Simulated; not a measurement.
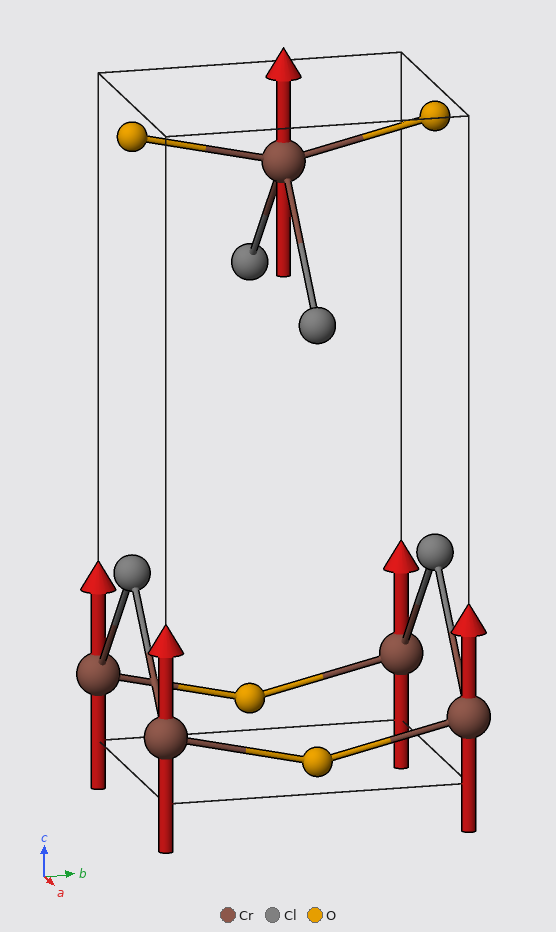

Ball-and-stick drawing of the structure, looking slightly off an axis. The simulation cell is outlined; an atom on or near a face, edge or corner is repeated at each equivalent position. Arrows are the site magnetic moments above 0.25 μB (those induced on non-metal atoms are left out); longer means larger, in their computed directions (spin part only); red points roughly along the largest moment (counted as +), blue roughly against it and purple across it.

This is the state reached for CrClO. The numbers come from an electronic-structure code, DFT PBE, spin-orbit coupling, plane waves, PAW, using an energy cutoff of 420 eV, a 10×8×4 k-point grid, Gaussian smearing of 0.05 eV, spinor wavefunctions.

**Describe the spin arrangement.**

Ferromagnetic (within this cell). Site moments: 2 Cr +2.6 μB. The net spin moment of the whole cell is 6.0 μB, including what lies between the atoms and on sites without an arrow.

Its origin is a structure listed in the Materials Project. It was relaxed at fixed volume with DFT PBE, spin-orbit coupling, plane waves, PAW.

The PBE fixed-volume relaxation with spin-orbit coupling behind this (6 atoms in its input) took 4.6 min of wall time on 4 threads of Arm Neoverse V1, with a peak memory of 1.6 GiB. Command: `dft run input.yaml --threads 4 --pin off --max-ram 7168MiB --backend cpu --events-out ev --progress --plain --runs-dir out`. The host was shared, and the program was a development build.
